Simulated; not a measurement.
**La$_{2}$O$_{3}$: density, localisation and related maps**

```
La O
1.0
     6.37027    0.00000    0.00000
    -3.18514    5.51682    0.00000
     0.00000    0.00000    3.28989
La O
2 3
Direct
  0.66667 0.33333 0.49810
  0.33333 0.66667 0.50190
  0.50461 0.00000 0.00000
  0.00000 0.50461 0.00000
  0.49539 0.49539 0.00000
```

Space group P321; a cell that goes back to a database of computed crystals (as listed there, or changed since), not necessarily the ambient phase; computed pressure about −3 GPa in this cell.

Computed with an electronic-structure code, Kohn-Sham DFT of a periodic cell, PBEsol, built-in PAW.

Core electrons are frozen (PAW), and the valence fields are smoothed inside the atomic spheres.

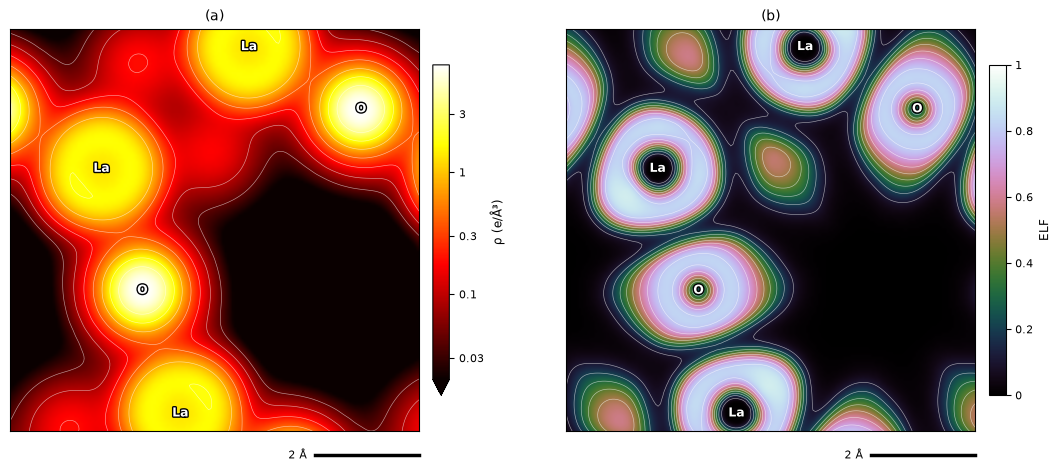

Figure 1. (a) valence pseudo-density; (b) electron localisation function on the (111) plane of the conventional cell.

Q: Interpret the plot.

A: Atoms in the plane: La and O. La–O (2.47 Å): the density is about 0.42 e/Å³ at the midpoint; the ELF is about 0.25 at the midpoint (a closed-shell, largely ionic contact). The density dies away to nearly zero in the voids. The features right at La lie inside the PAW spheres, where the map follows smoothed inner orbitals and isn't to be read closely.

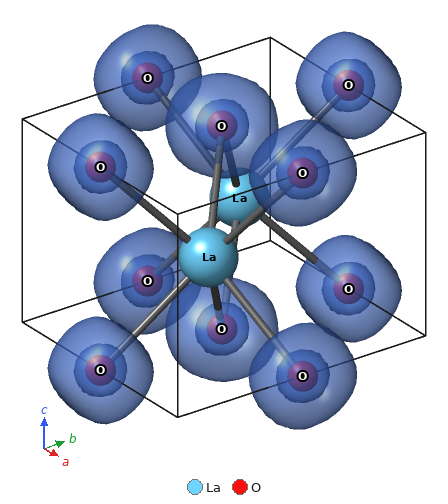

Figure 2. Isosurface of the ELF at 0.75 (blue), seen slightly off an axis. Only the valence region is drawn (cores and ρ < 0.01 e/Å³ removed). Sticks mark near contacts.

Q: Where are the electrons localised?

A: The surface consists of three regions wrapped around O (the valence shell of each), counted in one cell of 5 atoms. Any copies at cell faces, edges or corners count once.


La–O (2.46 Å): the ELF is about 0.25 at the midpoint (a closed-shell, largely ionic contact).

Q: Does the calculation make it a metal, or give it a gap?

A: It is gapped, with a Kohn–Sham gap of 1.6 eV on the k-point mesh (the band edges may lie off the mesh, which would make the gap smaller).

A run of the PBEsol band structure behind this (5 atoms in its input) took 20 s (wall time) on one thread of Intel Xeon at 2.3 GHz, with a peak memory of 0.55 GiB. The command was `dft run input.yaml --threads 1 --pin off --max-ram 3584MiB --backend cpu --events-out ev --progress --plain --runs-dir out`. The host was shared with other jobs. The program was a development build.
